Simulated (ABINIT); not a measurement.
Phonon calculation, with input and output: MnSe (part 1 of 3)

MnSe (2 atoms in the cell), computed with Kohn-Sham DFT of a periodic cell, PBEsol, PseudoDojo NC SR PBEsol v0.4 stringent, spin-polarised (ABINIT 10.8.3).

The structure derives from an entry of the Crystallography Open Database.

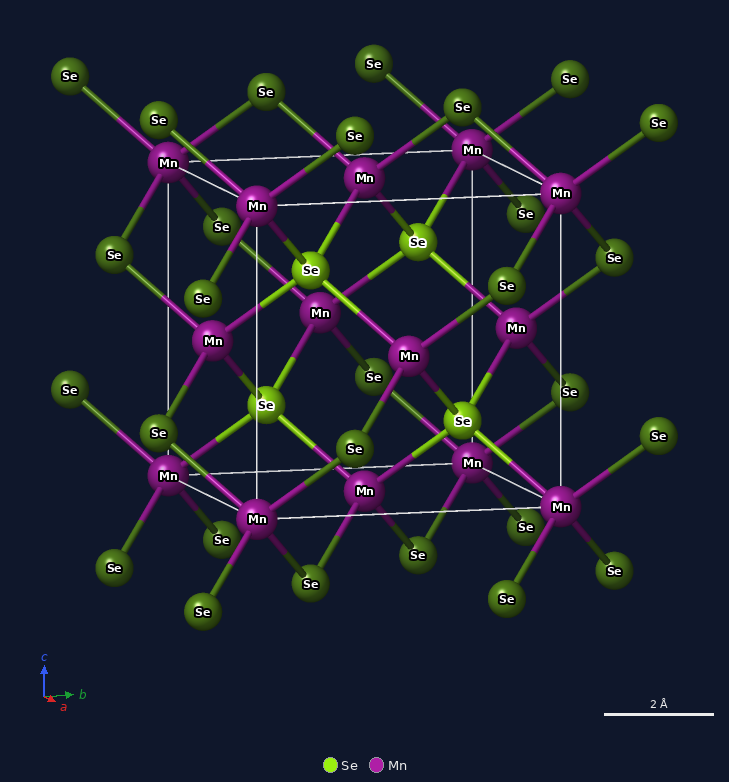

Figure 1. The input geometry (ball-and-stick view of the cell 4 times as large as that of the calculation, set on its symmetry axes, seen slightly off an axis; neighbours outside the cell are drawn fainter). An atom can appear more than once, as a periodic image. Near neighbours in the periodic cell (some may lie outside the picture): Se has 4 Mn at 2.52 Å; Mn has 4 Se at 2.52 Å.

### Summary

- outcome: converged
- space group (tolerance 0.01 Å): F-43m (216)
- electrons treated: 39
- free energy: −12179.6579 eV
- Fermi energy: 5.542 eV
- net moment of the cell: 4.88 μB
- pressure: −0.47 GPa
- largest force (length of the vector): under 0.001 eV/Å
- hardware: 4 threads of Intel Xeon @ 2.50GHz (Skylake/Cascade Lake), 96 GiB of memory available, shared host

### Notes

Points of doubt noted for this run: k mesh coarse for metal response.

### Input file
```
# Datasets
ndtset 2

# Pseudopotentials
pp_dirpath "./"
pseudos "Se.upf, Mn.upf"

# Structure
acell 3*1.0 Angstrom
rprim
     0.0000000000     2.9100000000     2.9100000000
     2.9100000000     0.0000000000     2.9100000000
     2.9100000000     2.9100000000     0.0000000000
ntypat 2
znucl 34 25
natom 2
typat 1 2
xred
            3/4            3/4            3/4
            0.0            0.0            0.0

# Plane-wave basis
ecut 61.0

# k points
ngkpt 4 4 4
nshiftk 4
shiftk
     0.5000000000     0.5000000000     0.5000000000
     0.5000000000     0.0000000000     0.0000000000
     0.0000000000     0.5000000000     0.0000000000
     0.0000000000     0.0000000000     0.5000000000

# Exchange and correlation
ixc -116133

# Bands and occupations
nband 29
occopt 3
tsmear 0.00183747

# Spin
nsppol 2
spinat
     0.0000000000     0.0000000000     0.0000000000
     0.0000000000     0.0000000000     4.0000000000

# SCF cycle
nstep 80

# Output
prteig 0
prtebands 0
prtwf 0
prtden 0
prtpot 0

# Dataset 1: ground state
kptopt1 1
tolvrs1 1.0e-15
prtwf1 1
tolwfr1 1.0e-14
nbdbuf1 4
nline1 6

# Dataset 2: response at q = 0 to atomic displacements
rfphon2 1
rfatpol2 1 2
rfdir2 1 1 1
getwfk2 1
kptopt2 2
nqpt2 1
qpt2 0.0 0.0 0.0
tolvrs2 1.0e-10
```

### File mrgddb.in
```
merged_DDB
MnSe
2
runo_DS1_DDB
runo_DS2_DDB
```

### File anaddb.abi
```
ddb_filepath "merged_DDB"
output_file "anaddb.abo"
outdata_prefix "ana"
asr 1
chneut 0
dipdip 0
dieflag 0
enunit 0
eivec 1
nph1l 1
qph1l 0.0 0.0 0.0 1.0
```

Launch command:
```bash
mpirun --bind-to none -np 4 abinit run.abi > log 2>&1
mrgddb < mrgddb.in > mrgddb.log 2>&1
anaddb anaddb.abi > anaddb.log 2>&1
```

### The program's output
```
.Version 10.8.3 of ABINIT
 DATASET    1 : space group F-4 3 m (#216); Bravais cF (face-center cubic)
================================================================================
 Values of the parameters that define the memory need for DATASET  1.
     intxc =       0    ionmov =       0      iscf =       7    lmnmax =       6
     lnmax =       6     mgfft =      60  mpssoang =       3    mqgrid =    3001
     natom =       2  nloc_mem =       1    nspden =       2   nspinor =       1
    nsppol =       2      nsym =      24    n1xccc =    2501    ntypat =       2
    occopt =       3   xclevel =       2
       mpw =        7598          nfft =      216000          nkpt =          10
================================================================================
================================================================================

 DATASET    2 : space group F-4 3 m (#216); Bravais cF (face-center cubic)
================================================================================
 Values of the parameters that define the memory need for DATASET  2 (RF).
     intxc =       0      iscf =       7    lmnmax =       6     lnmax =       6
     mgfft =      60  mpssoang =       3    mqgrid =    3001     natom =       2
  nloc_mem =       1    nspden =       2   nspinor =       1    nsppol =       2
      nsym =      24    n1xccc =    2501    ntypat =       2    occopt =       3
   xclevel =       2
      nfft =      216000          nkpt =         128
================================================================================
================================================================================

--------------------------------------------------------------------------------
------------- Echo of variables that govern the present computation ------------
--------------------------------------------------------------------------------
 -outvars: echo values of preprocessed input variables --------
            acell      1.8897261259E+00  1.8897261259E+00  1.8897261259E+00 Bohr
              amu      7.89600000E+01  5.49380500E+01
             ecut      6.10000000E+01 Hartree
           getwfk1          0
           getwfk2          1
              ixc     -116133
           jdtset        1    2
                       outvar_i_n : Printing only first  50 k-points.
           kptopt1          1
           kptopt2          2
         kptrlatt        4   -4    4     -4    4    4     -4   -4    4
          kptrlen      4.39928242E+01
            natom           2
            nband1         29
            nband2         29
           nbdbuf1          4
           nbdbuf2          2
           ndtset           2
            ngfft          60      60      60
             nkpt1         10
             nkpt2        128
            nline1          6
            nline2          4
             nqpt1          0
             nqpt2          1
           nspden           2
           nsppol           2
            nstep          80
             nsym          24
           ntypat           2
                       prtocc : prtvol=0, do not print more k-points.
                       1.000000  1.000000  1.000000  1.000000  1.000000  1.000000
                       1.000000  1.000000  1.000000  1.000000  1.000000  1.000000
                       1.000000  1.000000  1.000000  1.000000  1.000000  1.000000
                       1.000000  1.000000  0.000000  0.000000  0.000000  0.000000
                       0.000000  0.000000  0.000000  0.000000  0.000000
                       1.000000  1.000000  1.000000  1.000000  1.000000  1.000000
                       1.000000  1.000000  1.000000  1.000000  1.000000  1.000000
                       1.000000  1.000000  1.000000  1.000000  1.000000  1.000000
                       1.000000  1.000000  0.000000  0.000000  0.000000  0.000000
                       0.000000  0.000000  0.000000  0.000000  0.000000
                       1.000000  1.000000  1.000000  1.000000  1.000000  1.000000
                       1.000000  1.000000  1.000000  1.000000  1.000000  1.000000
                       1.000000  1.000000  1.000000  1.000000  1.000000  1.000000
                       1.000000  1.000000  0.000000  0.000000  0.000000  0.000000
                       0.000000  0.000000  0.000000  0.000000  0.000000
                       1.000000  1.000000  1.000000  1.000000  1.000000  1.000000
                       1.000000  1.000000  1.000000  1.000000  1.000000  1.000000
                       1.000000  1.000000  1.000000  1.000000  1.000000  1.000000
                       1.000000  1.000000  0.000000  0.000000  0.000000  0.000000
                       0.000000  0.000000  0.000000  0.000000  0.000000
                       1.000000  1.000000  1.000000  1.000000  1.000000  1.000000
                       1.000000  1.000000  1.000000  1.000000  1.000000  1.000000
                       1.000000  1.000000  1.000000  1.000000  1.000000  1.000000
                       1.000000  1.000000  0.000000  0.000000  0.000000  0.000000
                       0.000000  0.000000  0.000000  0.000000  0.000000
                       1.000000  1.000000  1.000000  1.000000  1.000000  1.000000
                       1.000000  1.000000  1.000000  1.000000  1.000000  1.000000
                       1.000000  1.000000  1.000000  1.000000  1.000000  1.000000
                       1.000000  1.000000  0.000000  0.000000  0.000000  0.000000
                       0.000000  0.000000  0.000000  0.000000  0.000000
                       1.000000  1.000000  1.000000  1.000000  1.000000  1.000000
                       1.000000  1.000000  1.000000  1.000000  1.000000  1.000000
                       1.000000  1.000000  1.000000  1.000000  1.000000  1.000000
                       1.000000  1.000000  0.000000  0.000000  0.000000  0.000000
                       0.000000  0.000000  0.000000  0.000000  0.000000
                       1.000000  1.000000  1.000000  1.000000  1.000000  1.000000
                       1.000000  1.000000  1.000000  1.000000  1.000000  1.000000
                       1.000000  1.000000  1.000000  1.000000  1.000000  1.000000
                       1.000000  1.000000  0.000000  0.000000  0.000000  0.000000
                       0.000000  0.000000  0.000000  0.000000  0.000000
                       1.000000  1.000000  1.000000  1.000000  1.000000  1.000000
                       1.000000  1.000000  1.000000  1.000000  1.000000  1.000000
                       1.000000  1.000000  1.000000  1.000000  1.000000  1.000000
                       1.000000  1.000000  0.000000  0.000000  0.000000  0.000000
                       0.000000  0.000000  0.000000  0.000000  0.000000
                       1.000000  1.000000  1.000000  1.000000  1.000000  1.000000
                       1.000000  1.000000  1.000000  1.000000  1.000000  1.000000
                       1.000000  1.000000  1.000000  1.000000  1.000000  1.000000
                       1.000000  1.000000  0.000000  0.000000  0.000000  0.000000
                       0.000000  0.000000  0.000000  0.000000  0.000000
                       1.000000  1.000000  1.000000  1.000000  1.000000  1.000000
                       1.000000  1.000000  1.000000  1.000000  1.000000  1.000000
                       1.000000  1.000000  1.000000  1.000000  1.000000  1.000000
                       1.000000  1.000000  0.000000  0.000000  0.000000  0.000000
                       0.000000  0.000000  0.000000  0.000000  0.000000
                       1.000000  1.000000  1.000000  1.000000  1.000000  1.000000
                       1.000000  1.000000  1.000000  1.000000  1.000000  1.000000
                       1.000000  1.000000  1.000000  1.000000  1.000000  1.000000
                       1.000000  1.000000  0.000000  0.000000  0.000000  0.000000
                       0.000000  0.000000  0.000000  0.000000  0.000000
                       1.000000  1.000000  1.000000  1.000000  1.000000  1.000000
                       1.000000  1.000000  1.000000  1.000000  1.000000  1.000000
                       1.000000  1.000000  1.000000  1.000000  1.000000  1.000000
                       1.000000  1.000000  0.000000  0.000000  0.000000  0.000000
                       0.000000  0.000000  0.000000  0.000000  0.000000
                       1.000000  1.000000  1.000000  1.000000  1.000000  1.000000
                       1.000000  1.000000  1.000000  1.000000  1.000000  1.000000
                       1.000000  1.000000  1.000000  1.000000  1.000000  1.000000
                       1.000000  1.000000  0.000000  0.000000  0.000000  0.000000
                       0.000000  0.000000  0.000000  0.000000  0.000000
                       1.000000  1.000000  1.000000  1.000000  1.000000  1.000000
                       1.000000  1.000000  1.000000  1.000000  1.000000  1.000000
                       1.000000  1.000000  1.000000  1.000000  1.000000  1.000000
                       1.000000  1.000000  0.000000  0.000000  0.000000  0.000000
                       0.000000  0.000000  0.000000  0.000000  0.000000
                       1.000000  1.000000  1.000000  1.000000  1.000000  1.000000
                       1.000000  1.000000  1.000000  1.000000  1.000000  1.000000
                       1.000000  1.000000  1.000000  1.000000  1.000000  1.000000
                       1.000000  1.000000  0.000000  0.000000  0.000000  0.000000
                       0.000000  0.000000  0.000000  0.000000  0.000000
                       1.000000  1.000000  1.000000  1.000000  1.000000  1.000000
                       1.000000  1.000000  1.000000  1.000000  1.000000  1.000000
                       1.000000  1.000000  1.000000  1.000000  1.000000  1.000000
                       1.000000  1.000000  0.000000  0.000000  0.000000  0.000000
                       0.000000  0.000000  0.000000  0.000000  0.000000
                       1.000000  1.000000  1.000000  1.000000  1.000000  1.000000
                       1.000000  1.000000  1.000000  1.000000  1.000000  1.000000
                       1.000000  1.000000  1.000000  1.000000  1.000000  1.000000
                       1.000000  1.000000  0.000000  0.000000  0.000000  0.000000
                       0.000000  0.000000  0.000000  0.000000  0.000000
                       1.000000  1.000000  1.000000  1.000000  1.000000  1.000000
                       1.000000  1.000000  1.000000  1.000000  1.000000  1.000000
                       1.000000  1.000000  1.000000  1.000000  1.000000  1.000000
                       1.000000  1.000000  0.000000  0.000000  0.000000  0.000000
                       0.000000  0.000000  0.000000  0.000000  0.000000
                       1.000000  1.000000  1.000000  1.000000  1.000000  1.000000
                       1.000000  1.000000  1.000000  1.000000  1.000000  1.000000
                       1.000000  1.000000  1.000000  1.000000  1.000000  1.000000
                       1.000000  1.000000  0.000000  0.000000  0.000000  0.000000
                       0.000000  0.000000  0.000000  0.000000  0.000000
                       1.000000  1.000000  1.000000  1.000000  1.000000  1.000000
                       1.000000  1.000000  1.000000  1.000000  1.000000  1.000000
                       1.000000  1.000000  1.000000  1.000000  1.000000  1.000000
                       1.000000  1.000000  0.000000  0.000000  0.000000  0.000000
                       0.000000  0.000000  0.000000  0.000000  0.000000
                       1.000000  1.000000  1.000000  1.000000  1.000000  1.000000
                       1.000000  1.000000  1.000000  1.000000  1.000000  1.000000
                       1.000000  1.000000  1.000000  1.000000  1.000000  1.000000
                       1.000000  1.000000  0.000000  0.000000  0.000000  0.000000
                       0.000000  0.000000  0.000000  0.000000  0.000000
                       1.000000  1.000000  1.000000  1.000000  1.000000  1.000000
                       1.000000  1.000000  1.000000  1.000000  1.000000  1.000000
                       1.000000  1.000000  1.000000  1.000000  1.000000  1.000000
                       1.000000  1.000000  0.000000  0.000000  0.000000  0.000000
                       0.000000  0.000000  0.000000  0.000000  0.000000
                       1.000000  1.000000  1.000000  1.000000  1.000000  1.000000
                       1.000000  1.000000  1.000000  1.000000  1.000000  1.000000
                       1.000000  1.000000  1.000000  1.000000  1.000000  1.000000
                       1.000000  1.000000  0.000000  0.000000  0.000000  0.000000
                       0.000000  0.000000  0.000000  0.000000  0.000000
                       1.000000  1.000000  1.000000  1.000000  1.000000  1.000000
                       1.000000  1.000000  1.000000  1.000000  1.000000  1.000000
                       1.000000  1.000000  1.000000  1.000000  1.000000  1.000000
                       1.000000  1.000000  0.000000  0.000000  0.000000  0.000000
                       0.000000  0.000000  0.000000  0.000000  0.000000
                       1.000000  1.000000  1.000000  1.000000  1.000000  1.000000
                       1.000000  1.000000  1.000000  1.000000  1.000000  1.000000
                       1.000000  1.000000  1.000000  1.000000  1.000000  1.000000
                       1.000000  1.000000  0.000000  0.000000  0.000000  0.000000
                       0.000000  0.000000  0.000000  0.000000  0.000000
                       1.000000  1.000000  1.000000  1.000000  1.000000  1.000000
                       1.000000  1.000000  1.000000  1.000000  1.000000  1.000000
                       1.000000  1.000000  1.000000  1.000000  1.000000  1.000000
                       1.000000  1.000000  0.000000  0.000000  0.000000  0.000000
                       0.000000  0.000000  0.000000  0.000000  0.000000
                       1.000000  1.000000  1.000000  1.000000  1.000000  1.000000
```
